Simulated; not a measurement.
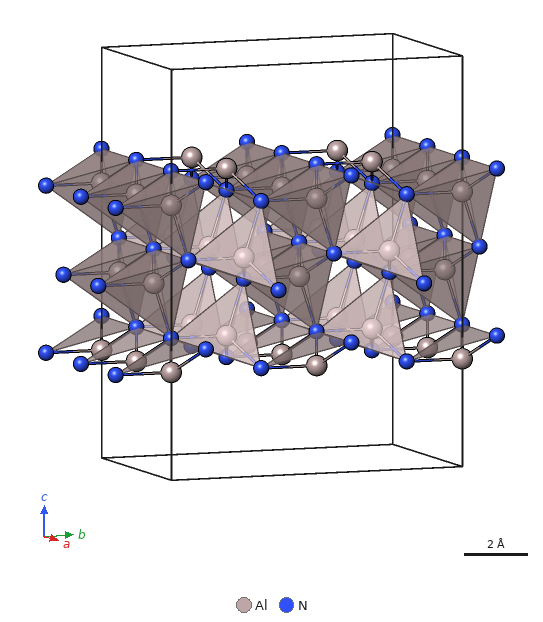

*The input geometry (polyhedral view of the 1 × 2 repeat of the cell, with the vacuum cut short, seen slightly off an axis; polyhedra are completed across the faces of the cell).*

## AlN: geometry relaxation (part 1 of 3)

The run: geometry relaxation of AlN (slab, 24 atoms in the cell). Method and program: DFT PBE, scalar-relativistic, plane waves, PAW, no spin polarisation.

The structure derives from an entry of the Crystallography Open Database. The input holds or restrains some coordinates. It belongs to a series of runs on one base structure; here: clean slab, lower planes held.

### What the program printed
```
Engine: dft, aarch64-unknown-linux-gnu
Pseudopotentials: kind: paw
Pseudopotential: Al, paw, valence charge 3, recommended cutoff 420 eV (normal), Al.paw
Pseudopotential: N, paw, valence charge 5, recommended cutoff 420 eV (normal), N.paw
Functional definition: PBE
  parameter kappa = 0.804
  parameter beta = 0.06672455060314922
  exchange = pbe_x(kappa = kappa, mu = beta*pi^2/3)
  correlation = pbe_c(beta = beta)
Crystal: 24 atoms, lattice volume = 701.350 Å³
Basis set: ecut = 420 eV, 13791 PW (Γ), exchange–correlation on 90×72×300 points (8 copies of the dense FFT grid, shifted against one another)
Bands: 72, of which v1, the nominal top of the filled ones, is band 48 counted from 1 (47 counted from 0)
Symmetry: 4 space group operations
k-points: 4 of 9 (time reversal used)
Non-local potential: Al, projectors of the file, l = 0: 2, l = 1: 2, l = 2: 1
Non-local potential: N, projectors of the file, l = 0: 2, l = 1: 2, l = 2: 1
PAW form: soft (Blöchl's): semilocal exchange-correlation on the pseudo side does not see the compensation charge
PAW one-centre angular grid: Al, 110 points (default); XC on 64 Gauss nodes
PAW one-centre angular grid: N, 110 points (default); XC on 64 Gauss nodes
Initial density: superposition of atomic densities (neutral atoms: chi_scale 0, normalization atom), corrected by the library's trained network
Initial wavefunctions: pseudopotential atomic-orbital guess
Functional: x = pbe(κ = 0.804, μ = 0.2195149727645171), c = pbe(β = 0.06672455060314922)
SCF iter   1: F=—  HF=-11080.623514 eV  |F-HF|=—  |Δ(HF+E_count)|=         —  Δρ=1.66e-3  dr2=1.62e-2  ethr=1.77e-3  p=0.000 e·Å  D=8.21e-14 V/Å  ΔV_dip=-0.00 eV  dr2_dipole=7.87e-9  V_vac-E_F(+/−)=4.33/4.33 eV  ⟨swp⟩=14.8  Hψ=2130  notcnv=0  defer=29
efield: sawtooth ramp at fractional position 0.9800 (placed from the atoms, in the widest stretch of the axis that holds none; the zero of the levels goes with the place), width 0.0400; the density the first Hamiltonian is built on has a dipole p = 0.000 e·Å; the dipole correction subtracts the counter field D = 8.21e-14 V/Å, which shifts the + side's vacuum level by -0.00 eV against the − side's; the planar-averaged density in the ramp window peaks in size at 4.2e-6 e/Å³
preconditioner: auto → Resta (q_TF=auto, 1.959 Å⁻¹)  ε∞=2.5  [insulator: Δε(μ)=1.174 eV  Ē_g=11.060 eV  σ=0.050 eV  W_gap=1.00  n_scr=84 (ndim 8)  ℏωp=13.7 eV  f_vac=0.549  D(μ)=0.00/eV (n_scr^D=0)  ε∞_Penn≈2.5  vacuum switching on, ρ_ref=8.9e-3 e/Å³]
SCF iter   2: F=—  HF=-11080.624373 eV  |F-HF|=—  |Δ(HF+E_count)|=   8.58e-4  Δρ=9.22e-4  dr2=5.60e-3  ethr=1.68e-5  p=0.000 e·Å  D=1.95e-5 V/Å  ΔV_dip=-0.00 eV  dr2_dipole=2.35e-9  V_vac-E_F(+/−)=4.37/4.37 eV  ⟨swp⟩=2.0  Hψ=533  notcnv=0  defer=65
SCF iter   3: F=—  HF=-11080.625289 eV  |F-HF|=—  |Δ(HF+E_count)|=   9.17e-4  Δρ=4.78e-4  dr2=1.32e-3  ethr=5.84e-6  p=0.000 e·Å  D=1.08e-5 V/Å  ΔV_dip=-0.00 eV  dr2_dipole=2.36e-9  V_vac-E_F(+/−)=4.36/4.36 eV  ⟨swp⟩=2.0  Hψ=368  notcnv=0  defer=65
SCF iter   4: F=—  HF=-11080.626084 eV  |F-HF|=—  |Δ(HF+E_count)|=   7.94e-4  Δρ=2.11e-4  dr2=2.43e-4  ethr=1.38e-6  p=-0.000 e·Å  D=-7.77e-6 V/Å  ΔV_dip=0.00 eV  dr2_dipole=4.34e-9  V_vac-E_F(+/−)=4.36/4.36 eV  ⟨swp⟩=2.5  Hψ=352  notcnv=0  defer=65
SCF iter   5: F=—  HF=-11080.626301 eV  |F-HF|=—  |Δ(HF+E_count)|=   2.17e-4  Δρ=5.79e-5  dr2=2.45e-5  ethr=2.53e-7  p=0.000 e·Å  D=9.67e-7 V/Å  ΔV_dip=-0.00 eV  dr2_dipole=6.96e-10  V_vac-E_F(+/−)=4.37/4.37 eV  ⟨swp⟩=2.0  Hψ=347  notcnv=0  defer=65
SCF iter   6: F=-11080.626321 eV  HF=-11080.626320 eV  |F-HF|=8.81e-7  |Δ(HF+E_count)|=   1.92e-5  Δρ=1.18e-5  dr2=9.48e-7  ethr=2.34e-8  p=-0.000 e·Å  D=-1.16e-6 V/Å  ΔV_dip=0.00 eV  dr2_dipole=2.22e-14  V_vac-E_F(+/−)=4.37/4.37 eV  ⟨swp⟩=30.0  Hψ=3496  notcnv=0
SCF 1 converged in 6 iterations: F = -11080.626321 eV  dr2 = 9.48e-7
  greatest PAW one-centre occupation: 0.791 electrons in one spin orbital (limit 2), on the N atom at site 19 (counted from 0), in its partial waves of l = 0
relax step   1: F+E_penalty+E_count = -11080.62632079 eV  Δ(F+E_penalty+E_count) = +0.000e0 eV  max|allowed force component| = 1.930e0 eV/Å  Δτ_max = 0.0000 Å  (6 SCF iters, dr2 threshold 2.25e-5 eV, accepted)
Initial density: handed on by an earlier stage of this run
Initial wavefunctions: those handed on with the density
iter 1 solved again at ethr=1.99e-4 eV; its pass at ethr=3.10e-3 eV (dr2=1.91e-1 eV) is discarded
SCF iter   1: F=—  HF=-11081.392818 eV  |F-HF|=—  |Δ(HF+E_count)|=         —  Δρ=4.85e-3  dr2=1.94e-1  ethr=1.99e-4  p=-0.000 e·Å  D=-1.16e-6 V/Å  ΔV_dip=0.00 eV  dr2_dipole=4.03e-4  V_vac-E_F(+/−)=4.28/4.28 eV  ⟨swp⟩=2.0  Hψ=1187  notcnv=0  defer=77
efield: sawtooth ramp at fractional position 0.9800 (handed on by an earlier solve), width 0.0400; the density the first Hamiltonian is built on has a dipole p = -0.000 e·Å; the dipole correction subtracts the counter field D = -1.16e-6 V/Å, which shifts the + side's vacuum level by +0.00 eV against the − side's; the planar-averaged density in the ramp window peaks in size at 4.9e-8 e/Å³
preconditioner: auto → Resta (q_TF=auto, 1.959 Å⁻¹)  ε∞=2.5  [insulator: Δε(μ)=1.417 eV  Ē_g=11.239 eV  σ=0.050 eV  W_gap=1.00  n_scr=84 (ndim 8)  ℏωp=13.7 eV  f_vac=0.560  D(μ)=0.00/eV (n_scr^D=0)  ε∞_Penn≈2.5  vacuum switching on, ρ_ref=9.2e-3 e/Å³]
SCF iter   2: F=—  HF=-11081.362347 eV  |F-HF|=—  |Δ(HF+E_count)|=   3.05e-2  Δρ=2.40e-3  dr2=4.30e-2  ethr=1.99e-4  p=-0.016 e·Å  D=-4.25e-3 V/Å  ΔV_dip=0.09 eV  dr2_dipole=6.48e-5  V_vac-E_F(+/−)=4.37/4.28 eV  ⟨swp⟩=3.0  Hψ=390  notcnv=0  defer=77
SCF iter   3: F=—  HF=-11081.359330 eV  |F-HF|=—  |Δ(HF+E_count)|=   3.02e-3  Δρ=1.17e-3  dr2=1.12e-2  ethr=4.48e-5  p=-0.025 e·Å  D=-6.41e-3 V/Å  ΔV_dip=0.14 eV  dr2_dipole=5.29e-4  V_vac-E_F(+/−)=4.42/4.28 eV  ⟨swp⟩=2.0  Hψ=508  notcnv=0  defer=79
SCF iter   4: F=—  HF=-11081.360564 eV  |F-HF|=—  |Δ(HF+E_count)|=   1.23e-3  Δρ=5.27e-4  dr2=2.37e-3  ethr=1.17e-5  p=-0.049 e·Å  D=-1.26e-2 V/Å  ΔV_dip=0.28 eV  dr2_dipole=6.47e-6  V_vac-E_F(+/−)=4.56/4.28 eV  ⟨swp⟩=2.0  Hψ=396  notcnv=0  defer=79
SCF iter   5: F=—  HF=-11081.360796 eV  |F-HF|=—  |Δ(HF+E_count)|=   2.32e-4  Δρ=1.31e-4  dr2=1.86e-4  ethr=2.47e-6  p=-0.053 e·Å  D=-1.36e-2 V/Å  ΔV_dip=0.30 eV  dr2_dipole=2.44e-6  V_vac-E_F(+/−)=4.59/4.28 eV  ⟨swp⟩=2.0  Hψ=386  notcnv=0  defer=79
SCF iter   6: F=-11081.360888 eV  HF=-11081.360885 eV  |F-HF|=3.83e-6  |Δ(HF+E_count)|=   8.86e-5  Δρ=5.01e-5  dr2=2.28e-5  ethr=1.04e-7  p=-0.055 e·Å  D=-1.42e-2 V/Å  ΔV_dip=0.32 eV  dr2_dipole=1.27e-6  V_vac-E_F(+/−)=4.60/4.28 eV  ⟨swp⟩=28.5  Hψ=3593  notcnv=0
SCF 2 converged in 6 iterations: F = -11081.360888 eV  dr2 = 2.28e-5
  greatest PAW one-centre occupation: 0.791 electrons in one spin orbital (limit 2), on the N atom at site 23 (counted from 0), in its partial waves of l = 0
relax step   2: F+E_penalty+E_count = -11081.36088837 eV  Δ(F+E_penalty+E_count) = -7.346e-1 eV  max|allowed force component| = 1.171e0 eV/Å  Δτ_max = 0.1889 Å  (6 SCF iters, dr2 threshold 1.00e-4 eV, accepted)
SCF iter   1: F=—  HF=-11081.777519 eV  |F-HF|=—  |Δ(HF+E_count)|=         —  Δρ=7.11e-3  dr2=4.49e-1  ethr=1.11e-3  p=-0.055 e·Å  D=-1.42e-2 V/Å  ΔV_dip=0.32 eV  dr2_dipole=2.40e-3  V_vac-E_F(+/−)=4.59/4.27 eV  ⟨swp⟩=4.2  Hψ=816  notcnv=0  defer=64
efield: sawtooth ramp at fractional position 0.9800 (handed on by an earlier solve), width 0.0400; the density the first Hamiltonian is built on has a dipole p = -0.055 e·Å; the dipole correction subtracts the counter field D = -1.42e-2 V/Å, which shifts the + side's vacuum level by +0.32 eV against the − side's; the planar-averaged density in the ramp window peaks in size at 2.0e-7 e/Å³
preconditioner: auto → Resta (q_TF=auto, 1.959 Å⁻¹)  ε∞=2.5  [insulator: Δε(μ)=1.451 eV  Ē_g=11.371 eV  σ=0.050 eV  W_gap=1.00  n_scr=84 (ndim 8)  ℏωp=13.7 eV  f_vac=0.562  D(μ)=0.00/eV (n_scr^D=0)  ε∞_Penn≈2.5  vacuum switching on, ρ_ref=9.4e-3 e/Å³]
SCF iter   2: F=—  HF=-11081.649990 eV  |F-HF|=—  |Δ(HF+E_count)|=   1.28e-1  Δρ=2.86e-3  dr2=7.29e-2  ethr=4.67e-4  p=-0.082 e·Å  D=-2.11e-2 V/Å  ΔV_dip=0.47 eV  dr2_dipole=1.67e-3  V_vac-E_F(+/−)=4.73/4.26 eV  ⟨swp⟩=2.2  Hψ=509  notcnv=0  defer=79
SCF iter   3: F=—  HF=-11081.635166 eV  |F-HF|=—  |Δ(HF+E_count)|=   1.48e-2  Δρ=1.45e-3  dr2=1.58e-2  ethr=7.59e-5  p=-0.059 e·Å  D=-1.53e-2 V/Å  ΔV_dip=0.34 eV  dr2_dipole=2.05e-4  V_vac-E_F(+/−)=4.60/4.26 eV  ⟨swp⟩=2.0  Hψ=384  notcnv=0  defer=80
SCF iter   4: F=—  HF=-11081.633074 eV  |F-HF|=—  |Δ(HF+E_count)|=   2.09e-3  Δρ=3.78e-4  dr2=8.81e-4  ethr=1.64e-5  p=-0.064 e·Å  D=-1.66e-2 V/Å  ΔV_dip=0.37 eV  dr2_dipole=4.80e-6  V_vac-E_F(+/−)=4.63/4.26 eV  ⟨swp⟩=2.0  Hψ=508  notcnv=0  defer=80
SCF iter   5: F=—  HF=-11081.633440 eV  |F-HF|=—  |Δ(HF+E_count)|=   3.66e-4  Δρ=1.89e-4  dr2=2.85e-4  ethr=9.17e-7  p=-0.068 e·Å  D=-1.76e-2 V/Å  ΔV_dip=0.39 eV  dr2_dipole=1.81e-6  V_vac-E_F(+/−)=4.65/4.25 eV  ⟨swp⟩=2.0  Hψ=386  notcnv=0  defer=80
SCF iter   6: F=-11081.633431 eV  HF=-11081.633432 eV  |F-HF|=1.21e-6  |Δ(HF+E_count)|=   8.44e-6  Δρ=4.53e-5  dr2=1.60e-5  ethr=8.92e-8  p=-0.068 e·Å  D=-1.75e-2 V/Å  ΔV_dip=0.39 eV  dr2_dipole=3.23e-7  V_vac-E_F(+/−)=4.65/4.26 eV  ⟨swp⟩=26.2  Hψ=3562  notcnv=0
SCF 3 converged in 6 iterations: F = -11081.633431 eV  dr2 = 1.60e-5
  greatest PAW one-centre occupation: 0.795 electrons in one spin orbital (limit 2), on the N atom at site 23 (counted from 0), in its partial waves of l = 0
relax step   3: F+E_penalty+E_count = -11081.63343055 eV  Δ(F+E_penalty+E_count) = -2.725e-1 eV  max|allowed force component| = 1.104e0 eV/Å  Δτ_max = 0.1206 Å  (6 SCF iters, dr2 threshold 8.57e-5 eV, accepted)
SCF iter   1: F=—  HF=-11081.719563 eV  |F-HF|=—  |Δ(HF+E_count)|=         —  Δρ=2.46e-3  dr2=6.86e-2  ethr=6.32e-4  p=-0.068 e·Å  D=-1.75e-2 V/Å  ΔV_dip=0.39 eV  dr2_dipole=8.32e-4  V_vac-E_F(+/−)=4.65/4.26 eV  ⟨swp⟩=2.5  Hψ=553  notcnv=0  defer=80
efield: sawtooth ramp at fractional position 0.9800 (handed on by an earlier solve), width 0.0400; the density the first Hamiltonian is built on has a dipole p = -0.068 e·Å; the dipole correction subtracts the counter field D = -1.75e-2 V/Å, which shifts the + side's vacuum level by +0.39 eV against the − side's; the planar-averaged density in the ramp window peaks in size at 9.4e-8 e/Å³
preconditioner: auto → Resta (q_TF=auto, 1.959 Å⁻¹)  ε∞=2.5  [insulator: Δε(μ)=1.472 eV  Ē_g=11.342 eV  σ=0.050 eV  W_gap=1.00  n_scr=84 (ndim 8)  ℏωp=13.7 eV  f_vac=0.562  D(μ)=0.00/eV (n_scr^D=0)  ε∞_Penn≈2.5  vacuum switching on, ρ_ref=9.3e-3 e/Å³]
SCF iter   2: F=—  HF=-11081.696844 eV  |F-HF|=—  |Δ(HF+E_count)|=   2.27e-2  Δρ=8.92e-4  dr2=7.61e-3  ethr=7.15e-5  p=-0.051 e·Å  D=-1.33e-2 V/Å  ΔV_dip=0.30 eV  dr2_dipole=1.14e-4  V_vac-E_F(+/−)=4.55/4.26 eV  ⟨swp⟩=2.0  Hψ=467  notcnv=0  defer=80
SCF iter   3: F=—  HF=-11081.695090 eV  |F-HF|=—  |Δ(HF+E_count)|=   1.75e-3  Δρ=6.18e-4  dr2=2.77e-3  ethr=7.93e-6  p=-0.061 e·Å  D=-1.57e-2 V/Å  ΔV_dip=0.35 eV  dr2_dipole=9.99e-6  V_vac-E_F(+/−)=4.61/4.26 eV  ⟨swp⟩=2.8  Hψ=395  notcnv=0  defer=80
SCF iter   4: F=—  HF=-11081.694605 eV  |F-HF|=—  |Δ(HF+E_count)|=   4.85e-4  Δρ=1.73e-4  dr2=2.17e-4  ethr=2.89e-6  p=-0.060 e·Å  D=-1.56e-2 V/Å  ΔV_dip=0.35 eV  dr2_dipole=7.63e-6  V_vac-E_F(+/−)=4.60/4.26 eV  ⟨swp⟩=2.0  Hψ=374  notcnv=0  defer=80
SCF iter   5: F=-11081.694585 eV  HF=-11081.694599 eV  |F-HF|=1.43e-5  |Δ(HF+E_count)|=   5.75e-6  Δρ=6.55e-5  dr2=3.32e-5  ethr=1.04e-7  p=-0.063 e·Å  D=-1.62e-2 V/Å  ΔV_dip=0.36 eV  dr2_dipole=1.30e-7  V_vac-E_F(+/−)=4.62/4.26 eV  ⟨swp⟩=23.5  Hψ=3365  notcnv=0
SCF 4 converged in 5 iterations: F = -11081.694585 eV  dr2 = 3.32e-5
  greatest PAW one-centre occupation: 0.793 electrons in one spin orbital (limit 2), on the N atom at site 23 (counted from 0), in its partial waves of l = 0
relax step   4: F+E_penalty+E_count = -11081.69458500 eV  Δ(F+E_penalty+E_count) = -6.115e-2 eV  max|allowed force component| = 8.832e-2 eV/Å  Δτ_max = 0.0417 Å  (5 SCF iters, dr2 threshold 1.00e-4 eV, accepted)
SCF iter   1: F=—  HF=-11081.698996 eV  |F-HF|=—  |Δ(HF+E_count)|=         —  Δρ=6.35e-4  dr2=4.26e-3  ethr=8.58e-5  p=-0.063 e·Å  D=-1.62e-2 V/Å  ΔV_dip=0.36 eV  dr2_dipole=2.76e-4  V_vac-E_F(+/−)=4.62/4.26 eV  ⟨swp⟩=2.0  Hψ=559  notcnv=0  defer=80
efield: sawtooth ramp at fractional position 0.9800 (handed on by an earlier solve), width 0.0400; the density the first Hamiltonian is built on has a dipole p = -0.063 e·Å; the dipole correction subtracts the counter field D = -1.62e-2 V/Å, which shifts the + side's vacuum level by +0.36 eV against the − side's; the planar-averaged density in the ramp window peaks in size at 1.4e-7 e/Å³
preconditioner: auto → Resta (q_TF=auto, 1.959 Å⁻¹)  ε∞=2.5  [insulator: Δε(μ)=1.468 eV  Ē_g=11.332 eV  σ=0.050 eV  W_gap=1.00  n_scr=84 (ndim 8)  ℏωp=13.7 eV  f_vac=0.561  D(μ)=0.00/eV (n_scr^D=0)  ε∞_Penn≈2.5  vacuum switching on, ρ_ref=9.3e-3 e/Å³]
SCF iter   2: F=—  HF=-11081.697549 eV  |F-HF|=—  |Δ(HF+E_count)|=   1.45e-3  Δρ=2.54e-4  dr2=5.33e-4  ethr=4.44e-6  p=-0.053 e·Å  D=-1.36e-2 V/Å  ΔV_dip=0.30 eV  dr2_dipole=2.13e-7  V_vac-E_F(+/−)=4.56/4.26 eV  ⟨swp⟩=2.2  Hψ=474  notcnv=0  defer=80
SCF iter   3: F=—  HF=-11081.697385 eV  |F-HF|=—  |Δ(HF+E_count)|=   1.64e-4  Δρ=8.89e-5  dr2=5.52e-5  ethr=5.55e-7  p=-0.053 e·Å  D=-1.36e-2 V/Å  ΔV_dip=0.30 eV  dr2_dipole=4.22e-6  V_vac-E_F(+/−)=4.56/4.26 eV  ⟨swp⟩=2.0  Hψ=378  notcnv=0  defer=80
SCF iter   4: F=—  HF=-11081.696366 eV  |F-HF|=—  |Δ(HF+E_count)|=   1.02e-3  Δρ=3.44e-5  dr2=6.93e-6  ethr=5.75e-8  p=-0.052 e·Å  D=-1.33e-2 V/Å  ΔV_dip=0.30 eV  dr2_dipole=3.42e-8  V_vac-E_F(+/−)=4.55/4.26 eV  ⟨swp⟩=2.0  Hψ=396  notcnv=0  defer=80
SCF iter   5: F=—  HF=-11081.696366 eV  |F-HF|=—  |Δ(HF+E_count)|=   2.70e-7  Δρ=1.38e-5  dr2=1.41e-6  ethr=7.22e-9  p=-0.051 e·Å  D=-1.32e-2 V/Å  ΔV_dip=0.30 eV  dr2_dipole=4.69e-8  V_vac-E_F(+/−)=4.55/4.26 eV  ⟨swp⟩=2.8  Hψ=421  notcnv=0  defer=80
SCF iter   6: F=—  HF=-11081.696366 eV  |F-HF|=—  |Δ(HF+E_count)|=   3.95e-8  Δρ=3.90e-6  dr2=1.14e-7  ethr=1.47e-9  p=-0.051 e·Å  D=-1.33e-2 V/Å  ΔV_dip=0.30 eV  dr2_dipole=9.71e-9  V_vac-E_F(+/−)=4.55/4.26 eV  ⟨swp⟩=2.0  Hψ=385  notcnv=0  defer=80
SCF iter   7: F=-11081.696366 eV  HF=-11081.696366 eV  |F-HF|=5.39e-9  |Δ(HF+E_count)|=   2.97e-8  Δρ=1.74e-6  dr2=2.44e-8  ethr=1.04e-10  p=-0.051 e·Å  D=-1.33e-2 V/Å  ΔV_dip=0.30 eV  dr2_dipole=2.07e-11  V_vac-E_F(+/−)=4.55/4.26 eV  ⟨swp⟩=22.0  Hψ=2624  notcnv=0
SCF 5 converged in 7 iterations: F = -11081.696366 eV  dr2 = 2.44e-8
relax step   5: F+E_penalty+E_count = -11081.69636620 eV  Δ(F+E_penalty+E_count) = -1.781e-3 eV  max|allowed force component| = 9.314e-2 eV/Å  Δτ_max = 0.0115 Å  (7 SCF iters, accepted)
```

Run time: a run of the PBE relaxation behind this (24 atoms in its input) needed 93 s (wall time) on 2 threads of Arm Neoverse V1, with a peak memory of 0.91 GiB. Launch command: `dft run input.yaml --threads 2 --pin off --max-ram 6144MiB --backend cpu --events-out ev --progress --plain --runs-dir out`. The host was shared, so the time is rough. The program was a development build.
